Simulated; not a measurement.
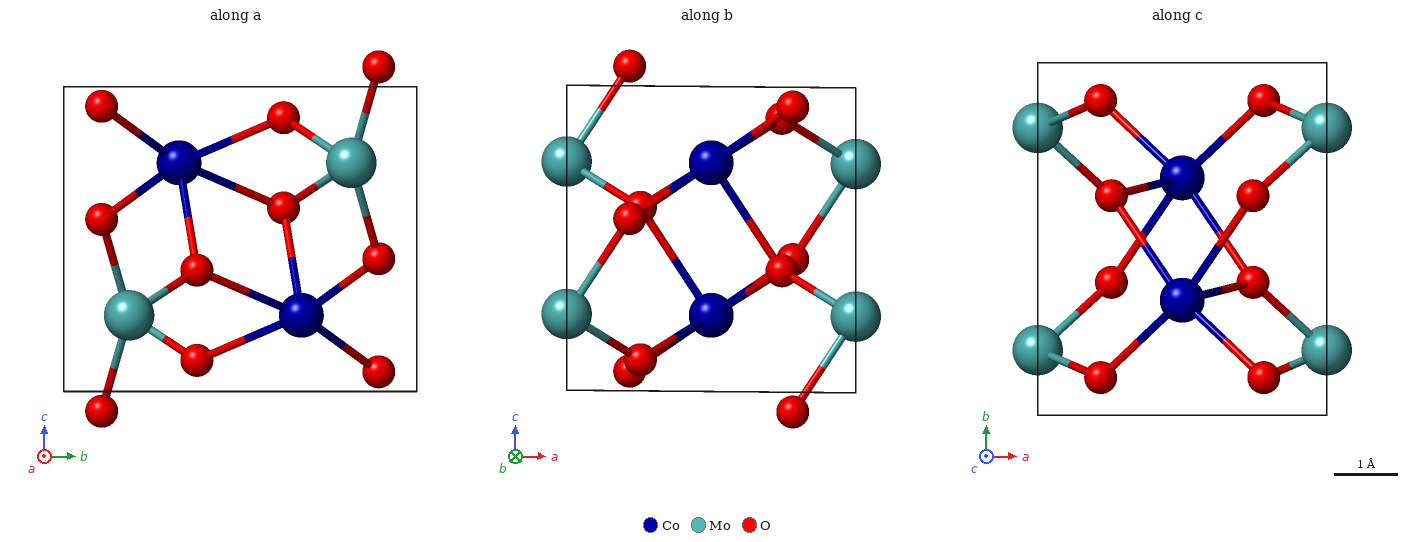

The figure gives a ball-and-stick picture of the atoms, viewed along the a axis, along the b axis and along the c axis. Lines trace the edges of the conventional unit cell.

Size of the cell: a = 4.660 Å, b = 5.686 Å, c = 4.916 Å, α = 90.00°, β = 90.52°, γ = 90.00°.

Pairs joined by sticks: Co–O up to 2.50 Å, Mo–O up to 2.31 Å (cut-off distances).

> Determine the stoichiometry.

CoMoO4. The cell holds 2 Co, 2 Mo, 8 O, counting shared atoms by their share.

> Determine the space group.

P2/c (No. 13), with Co on 2f, Mo on 2e, O on 4g and O on 4g.

> How far does the bonding extend?

The bonds build a three-dimensional framework.

The initial geometry was a measured structure from the Crystallography Open Database. Earlier steps of the study may have refined or changed the cell and positions. The program was used for an electronic-structure calculation on it.

At this level of theory the cell isn't at rest (compressed, at 5 GPa and force components up to 0.8 eV/Å), so its distances can differ from those at equilibrium, the more so the softer the solid.

Run time: the PBE single point behind this (12 atoms in its input) took 6 min on 2 threads of Arm Neoverse V1, with a peak memory of 1.8 GiB. Launch command: `dft run input.yaml --threads 2 --pin off --max-ram 3584MiB --backend cpu --events-out ev --progress --plain --runs-dir out`. The host was shared with other jobs. The program was a development build.
